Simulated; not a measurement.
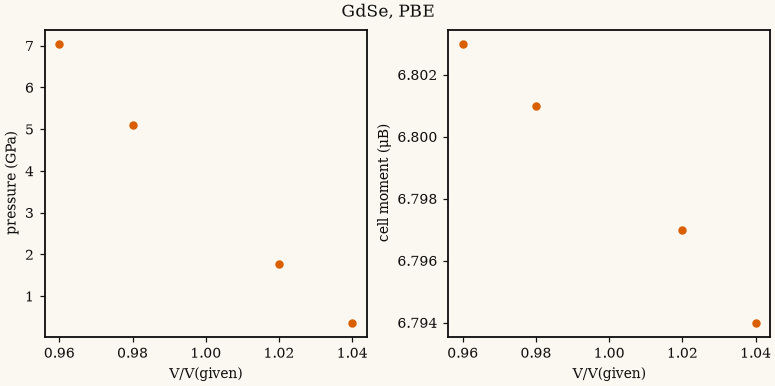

Plotted: pressure and cell moment against V/V(given) for GdSe, space group Fm-3m (No. 225).

Cell as given: a = 4.081 Å, b = 4.081 Å, c = 4.081 Å, α = 60.00°, β = 60.00°, γ = 60.00°; 2 atoms.

Calculation: periodic Kohn-Sham DFT of a crystal at fixed atoms, scaled to the stated factor times the given cell; pressure positive in compression. Level: PBE, collinear spin. The state reached is ferromagnetic.

method frozen-core PAW; relativity scalar; k mesh 12×12×12; occupations Fermi–Dirac; smearing width 0.05 eV; wave cutoff 420 eV; PAW set soft_2.

V(given) is 24.02 Å³/atom.

The point at V/V(given) 1.00 is left out of the plot. What does the calculation give there?

```csv
V/V(given),pressure (GPa),cell moment (μB)
1.00,3.350,6.799
```

Keep in mind: no spin-orbit coupling on heavy atoms; open f shell, the state may not be the lowest; the volumes run don't bracket the minimum of the energy, so any equilibrium value is extrapolated.

Cost: 5 timed runs behind this (inputs of 2 atoms) needed 19 to 34 s of wall time each (median 20 s), on one thread of Arm Neoverse V1. Launch command: `dft run input.yaml --threads 1 --pin off --max-ram 3072MiB --backend cpu --events-out ev --progress --plain --runs-dir out`. The hosts were shared, and the program was a development build.
